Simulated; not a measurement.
**Run report: Ti₂O, single-point calculation (part 2 of 2)**

Continued. System: Ti₂O (slab, 21 atoms in the cell). Method: DFT PBE, scalar-relativistic, plane waves, PAW, no spin polarisation; cutoff 420 eV, 12×5×1 k-mesh, Gaussian smearing of 0.1 eV. The structure derives from an entry of the Crystallography Open Database. It belongs to a series of runs on one base structure; here: (1 0 2) slab cut from the bulk.

Geometry of the input (Å; fractional positions):
```
2.9790  0.0000  0.0000
0.0000  7.0508  0.0000
0.0000  0.0000  26.9578
Ti 0.5000  0.7871  0.2782
Ti 0.0000  0.4806  0.3175
O  0.5000  0.2678  0.3305
Ti 0.0000  0.0549  0.3434
Ti 0.5000  0.7484  0.3827
O  0.0000  0.5355  0.3957
Ti 0.5000  0.3226  0.4087
Ti 0.0000  0.0162  0.4479
O  0.5000  0.8033  0.4609
Ti 0.0000  0.5904  0.4739
Ti 0.5000  0.2839  0.5131
O  0.0000  0.0710  0.5261
Ti 0.5000  0.8582  0.5391
Ti 0.0000  0.5517  0.5784
O  0.5000  0.3388  0.5913
Ti 0.0000  0.1259  0.6043
Ti 0.5000  0.8194  0.6436
O  0.0000  0.6066  0.6566
Ti 0.5000  0.3937  0.6695
Ti 0.0000  0.0872  0.7088
O  0.5000  0.8743  0.7218
```

### Output, continued
```
  k-point 0: bands = ["-52.6950", "-52.5643", "-52.4710", "-52.4382", "-52.4274", "-52.4041", "-52.3913", "-52.3612", "-52.3593", "-52.3396", "-52.3277", "-52.3100", "-52.3088", "-52.1926", "-29.2016", "-29.1016", "-29.0733", "-29.0011", "-28.9508", "-28.9339", "-28.8889", "-28.8615", "-28.8466", "-28.8286", "-28.8184", "-28.7756", "-28.7322", "-28.7272", "-28.6828", "-28.6547", "-28.6478", "-28.6187", "-28.6061", "-28.5915", "-28.5727", "-28.5639", "-28.5405", "-28.5307", "-28.5184", "-28.5128", "-28.4984", "-28.4968", "-28.4824", "-28.4815", "-28.4797", "-28.4752", "-28.4724", "-28.4546", "-28.4524", "-28.4446", "-28.4273", "-28.4157", "-28.4083", "-28.4051", "-28.3219", "-28.2089", "-16.2876", "-16.1904", "-16.0585", "-15.9349", "-15.3190", "-15.0120", "-12.7680", "-3.3463", "-2.9800", "-2.8552", "-2.7496", "-2.4740", "-2.3929", "-2.1976", "-1.8273", "-1.6783", "-1.6463", "-1.5542", "-1.5255", "-1.4215", "-1.2972", "-1.0956", "-0.8384", "-0.7863", "-0.4945", "0.7327", "0.9218", "1.0538", "1.6906", "2.1433", "2.2697", "2.3757", "2.6663", "2.8166", "3.1244", "3.3397", "3.4580", "3.4850", "3.8483", "3.8882", "3.9662", "4.1563", "4.2073", "4.2550", "4.2756", "4.4230", "4.5516", "4.8993", "4.9794", "5.0760", "5.2574", "5.3091", "5.3588", "5.3866", "5.4591", "5.4703", "5.4893", "5.5375", "5.6092", "5.6796", "5.7379", "5.7481", "5.7869", "5.8309", "5.9268", "5.9513", "6.0107", "6.0263", "6.1426", "6.1761"]
  k-point 1: bands = ["-52.6950", "-52.5640", "-52.4686", "-52.4382", "-52.4291", "-52.4057", "-52.3931", "-52.3654", "-52.3545", "-52.3391", "-52.3289", "-52.3089", "-52.3075", "-52.1925", "-29.2036", "-29.1017", "-29.0631", "-28.9919", "-28.9666", "-28.9412", "-28.9116", "-28.8728", "-28.8392", "-28.8277", "-28.7882", "-28.7747", "-28.7264", "-28.7231", "-28.6839", "-28.6475", "-28.6455", "-28.6148", "-28.5993", "-28.5876", "-28.5732", "-28.5723", "-28.5473", "-28.5286", "-28.5239", "-28.5209", "-28.5019", "-28.5008", "-28.4925", "-28.4876", "-28.4748", "-28.4709", "-28.4628", "-28.4564", "-28.4445", "-28.4443", "-28.4262", "-28.4220", "-28.4074", "-28.4074", "-28.3229", "-28.2088", "-16.2788", "-16.1900", "-16.0616", "-15.9390", "-15.3197", "-15.0123", "-12.7685", "-3.3265", "-2.9808", "-2.9567", "-2.7087", "-2.4679", "-2.3686", "-2.1968", "-1.8539", "-1.6938", "-1.6304", "-1.5471", "-1.5307", "-1.4261", "-1.3127", "-1.0961", "-0.8386", "-0.7897", "-0.4965", "0.7357", "0.9676", "1.1692", "1.8031", "2.1412", "2.3262", "2.4403", "2.6854", "2.8623", "3.1143", "3.3034", "3.4237", "3.4833", "3.6673", "3.8179", "4.0644", "4.1175", "4.1558", "4.2357", "4.3381", "4.3715", "4.6418", "4.8168", "4.8814", "5.0116", "5.0870", "5.1570", "5.2200", "5.2855", "5.3279", "5.4156", "5.4502", "5.5564", "5.6919", "5.6974", "5.7407", "5.8037", "5.9154", "5.9195", "6.0151", "6.0268", "6.0819", "6.1221", "6.1267", "6.2035"]
  k-point 2: bands = ["-52.6948", "-52.5635", "-52.4636", "-52.4381", "-52.4334", "-52.4084", "-52.3947", "-52.3682", "-52.3517", "-52.3384", "-52.3298", "-52.3084", "-52.3050", "-52.1925", "-29.2070", "-29.1048", "-29.0325", "-28.9888", "-28.9757", "-28.9579", "-28.9337", "-28.8857", "-28.8547", "-28.8094", "-28.7952", "-28.7642", "-28.7252", "-28.6814", "-28.6640", "-28.6416", "-28.6355", "-28.6067", "-28.6051", "-28.5820", "-28.5769", "-28.5675", "-28.5595", "-28.5482", "-28.5298", "-28.5266", "-28.5151", "-28.5069", "-28.4939", "-28.4876", "-28.4793", "-28.4738", "-28.4588", "-28.4565", "-28.4405", "-28.4351", "-28.4333", "-28.4246", "-28.4062", "-28.4044", "-28.3243", "-28.2087", "-16.2626", "-16.1908", "-16.0670", "-15.9458", "-15.3208", "-15.0126", "-12.7693", "-3.2931", "-3.0821", "-2.9373", "-2.7204", "-2.4456", "-2.3615", "-2.1894", "-1.9068", "-1.7066", "-1.6003", "-1.5344", "-1.5279", "-1.4350", "-1.3418", "-1.0970", "-0.8431", "-0.7950", "-0.4997", "0.7522", "0.9838", "1.4553", "2.0739", "2.1377", "2.3765", "2.5177", "2.6498", "2.9129", "3.1074", "3.3248", "3.3517", "3.4759", "3.5455", "3.6988", "3.7943", "4.1115", "4.1879", "4.2966", "4.3513", "4.4205", "4.5276", "4.6722", "4.7489", "4.8181", "4.9306", "5.0527", "5.0708", "5.3135", "5.3694", "5.4166", "5.4919", "5.5342", "5.6625", "5.6629", "5.7521", "5.7736", "5.8566", "5.9365", "5.9676", "6.0281", "6.1098", "6.1390", "6.2317", "6.2790"]
  k-point 20: bands = ["-52.6602", "-52.5247", "-52.4158", "-52.3956", "-52.3788", "-52.3668", "-52.3606", "-52.3429", "-52.3285", "-52.3136", "-52.3091", "-52.2962", "-52.2836", "-52.1654", "-29.1695", "-29.0832", "-29.0714", "-29.0073", "-28.9967", "-28.9808", "-28.9527", "-28.9289", "-28.9069", "-28.9002", "-28.8988", "-28.8772", "-28.8722", "-28.8661", "-28.8518", "-28.8339", "-28.7236", "-28.7185", "-28.7058", "-28.6871", "-28.6862", "-28.6701", "-28.6506", "-28.6398", "-28.6292", "-28.6167", "-28.5997", "-28.5659", "-28.5495", "-28.5451", "-28.5351", "-28.5244", "-28.5226", "-28.5065", "-28.4978", "-28.4896", "-28.4889", "-28.4665", "-28.4638", "-28.4601", "-28.3995", "-28.3454", "-15.9592", "-15.9177", "-15.8984", "-15.8840", "-15.1259", "-14.8118", "-12.5315", "-3.3529", "-3.3489", "-3.1399", "-3.1271", "-2.5930", "-2.4136", "-2.1830", "-2.1374", "-2.1163", "-2.1060", "-1.9780", "-1.9449", "-1.7318", "-1.6241", "-1.4458", "-1.2026", "-0.8704", "-0.6411", "0.7797", "1.2747", "1.4369", "2.4629", "2.4833", "2.8839", "3.0055", "3.1541", "3.3799", "3.4456", "3.4532", "3.5319", "3.5355", "3.5760", "3.6762", "3.8825", "3.9394", "4.0022", "4.0073", "4.0766", "4.1465", "4.2653", "4.4678", "4.6943", "4.7173", "4.9843", "5.1259", "5.2396", "5.4261", "5.4915", "5.6245", "5.6550", "5.8426", "5.9168", "6.0996", "6.1345", "6.2229", "6.3485", "6.3934", "6.4266", "6.4744", "6.5494", "6.6185", "6.6499", "6.8451"]
```

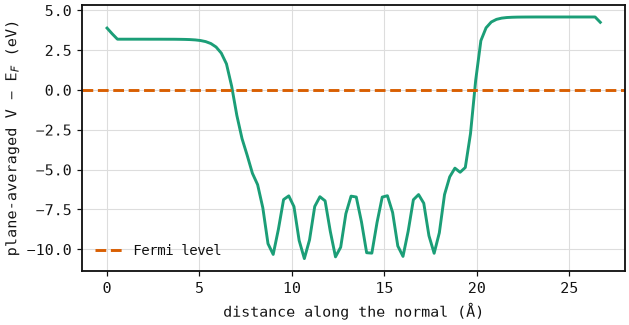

Fig. 1: Plane average of the electrostatic potential energy of an electron across the cell, from the Fermi level. The vacuum level lies 4.58 eV above the Fermi level on the upper side and 3.18 eV on the lower.

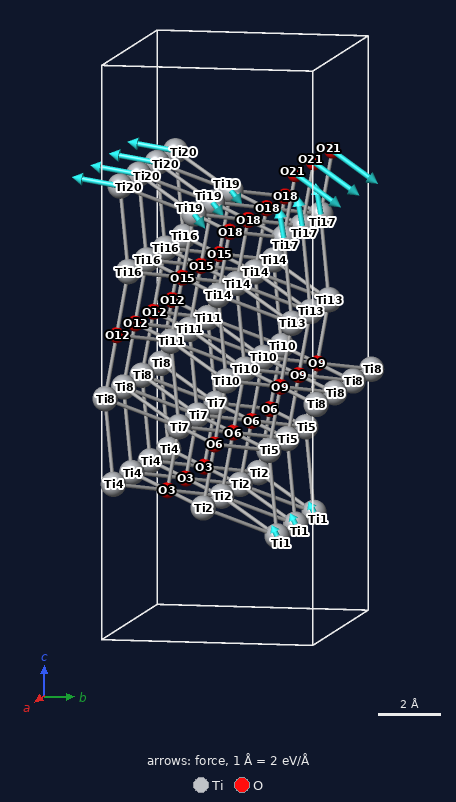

Fig. 2: Forces on the atoms as teal arrows (ball-and-stick view of the 3 × 1 repeat of the cell, with the vacuum cut short, seen slightly off an axis; atoms are numbered from 1 in the order of the input); the smallest are left out. The largest act on O21 (3.72 eV/Å); Ti20 (3.27 eV/Å); Ti17 (2.08 eV/Å); Ti19 (1.22 eV/Å). The geometry is not a stationary point of this energy.

### Results in brief

```json
{"quantity": "outcome", "value": "converged"}
{"quantity": "electrons treated", "value": "210"}
{"quantity": "free energy", "value": "−38981.9909 eV"}
{"quantity": "work function, top face", "value": "4.58 eV"}
{"quantity": "work function, bottom face", "value": "3.18 eV"}
{"quantity": "Fermi energy", "value": "4.763 eV"}
{"quantity": "gap on the k-point mesh", "value": "none (metallic)"}
{"quantity": "work function (upper face)", "value": "4.58 eV"}
{"quantity": "largest force (length of the vector)", "value": "3.718 eV/Å"}
{"quantity": "wall time", "value": "47 s (CPU time 3.1 min)"}
{"quantity": "peak memory", "value": "2.2 GiB"}
```

Hardware: 4 threads of Arm Neoverse V2. The host was shared, and the program was a development build.
